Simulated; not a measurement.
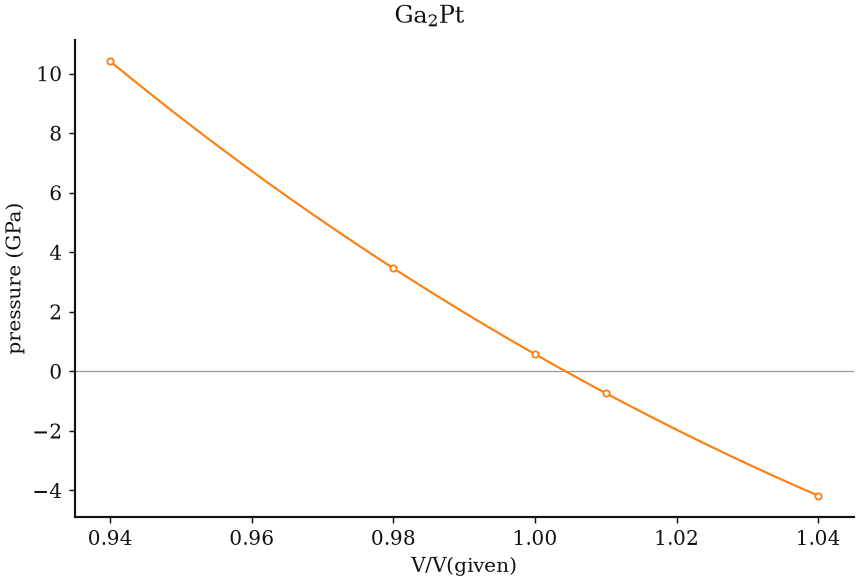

The picture above shows the pressure against V/V(given) for Ga₂Pt, space group Fm-3m (No. 225).

Cell as given: a = 4.180 Å, b = 4.180 Å, c = 4.180 Å, α = 60.00°, β = 60.00°, γ = 60.00°; 3 atoms.

Method: periodic Kohn-Sham DFT of a crystal at fixed atoms, scaled to the stated factor times the given cell; pressure positive in compression. Level: PBEsol.

method frozen-core PAW; relativity scalar; k mesh 12×12×12; occupations Fermi–Dirac; smearing width 0.05 eV; wave cutoff 420 eV; PAW set soft_2.

V(given) is 17.21 Å³/atom.

**Read off the course of the pressure.**

It falls from 10.4 GPa at V/V(given) 0.94 to −4.2 GPa at 1.04, and changes sign near 1.00.

**What does the calculation give for the volume at zero pressure from a fit of the pressures?**

17.3 Å³/atom.

**What does the calculation give for the bulk modulus from that fit?**

133 GPa.

Note: PAW files made with PBE; no spin-orbit coupling on heavy atoms.

Time and hardware: 5 timed runs behind this (inputs of 3 atoms) took 7.7 to 36 s of wall time each (median 9.7 s), on one thread of Arm Neoverse V1. The hosts were shared, and the program was a development build.
